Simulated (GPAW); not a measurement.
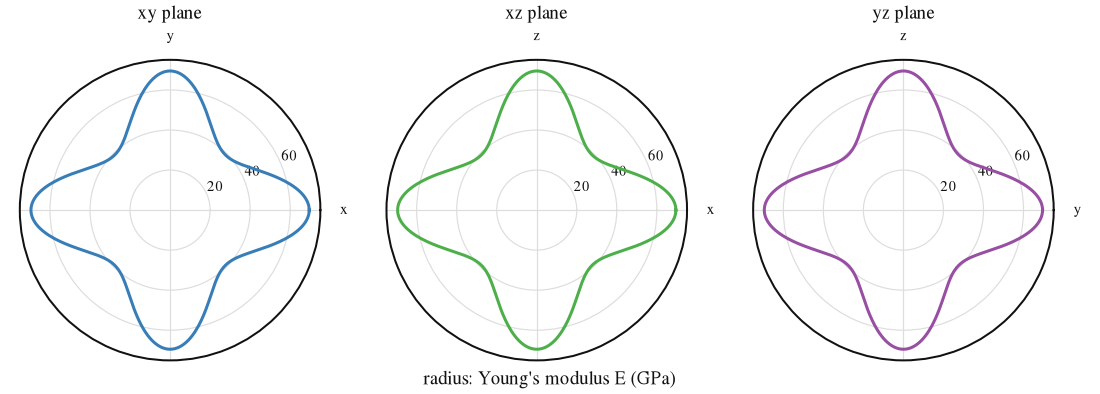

The picture above shows the Young's modulus as a function of direction in the xy, xz and yz planes.

Method: PAW DFT in plane waves, on a grid or in atomic orbitals, no spin polarisation; elastic constants in Voigt order on the axes of the given cell (GPAW 26.7.0). Level: PBE with D3(BJ).

### For which of these solids was it computed?
A. KF, Fm-3m (No. 225), 18.9 Å³/atom
B. CdTe, F-43m (No. 216), 34.3 Å³/atom
C. C, P6_3/mmc (No. 194), 5.6 Å³/atom

A, KF: E along x, y, z: 69.5, 69.5, 69.5 GPa. The others give: CdTe, E along x, y, z: 21.6, 21.6, 21.6 GPa; C, E along x, y, z: 1210, 1210, 1330 GPa.

Run times: 3 timed runs behind this (PBE+D3(BJ) elastic-constant) took 4.5 to 7.2 min of wall time each, on one thread of Arm Neoverse V1 or Intel Xeon Platinum 8488C (Sapphire Rapids). Shared hosts.
